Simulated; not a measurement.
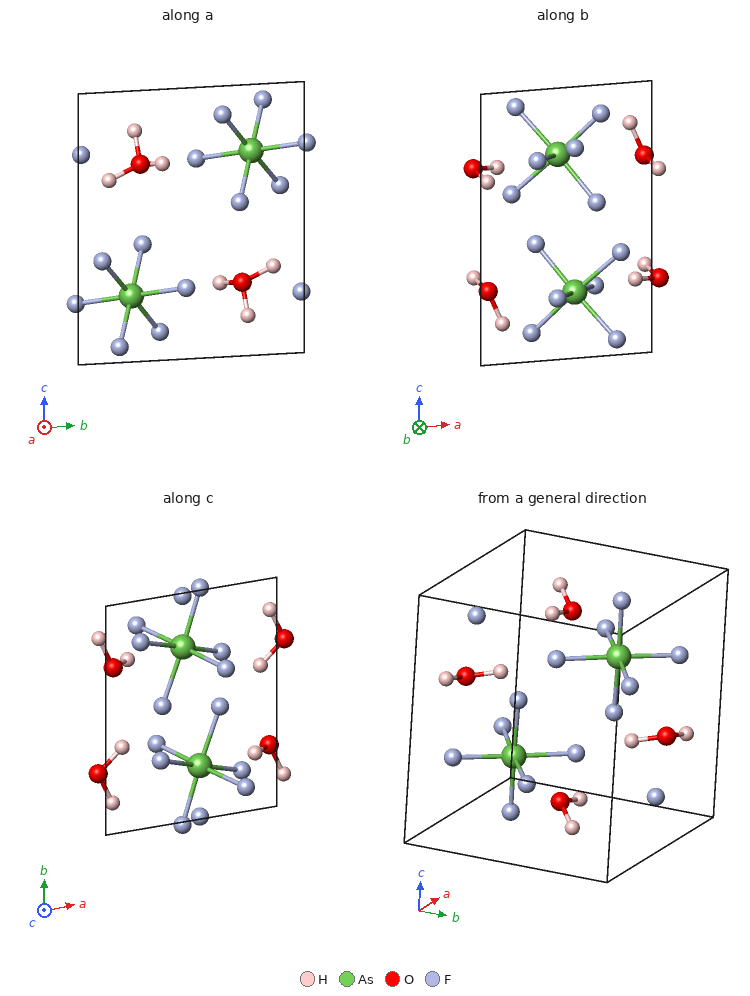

Drawn in the ball-and-stick manner and seen along the a axis, along the b axis, along the c axis and from a general direction. The edges of the conventional unit cell are marked.

Edges and angles: a = 4.820 Å, b = 6.348 Å, c = 7.529 Å, α = 86.03°, β = 84.83°, γ = 80.07°.

Bond cut-offs: As–F up to 2.04 Å, H–O up to 1.27 Å (cut-off distances).

**What ratio of elements does the structure have?**

AsH3OF6. The cell holds 2 As, 6 H, 2 O, 12 F, counting shared atoms by their share.

**What does the coordination shell of As look like?**

Six F in an octahedral arrangement at about 1.7 Å.

**How do the bonded atoms link up through the crystal?**

The bonds build separate H3O and AsF6 groups.

The model was built from a structure listed in the Materials Project. Earlier steps of the study may have refined or changed the cell and positions. It was run through an electronic-structure code as a DFT input.

The run behind this (22 atoms in its input) needed 81 s (wall time) on one thread of AMD EPYC 7R43 (Zen 3). The host was shared, so the time is rough. The program was a development build.
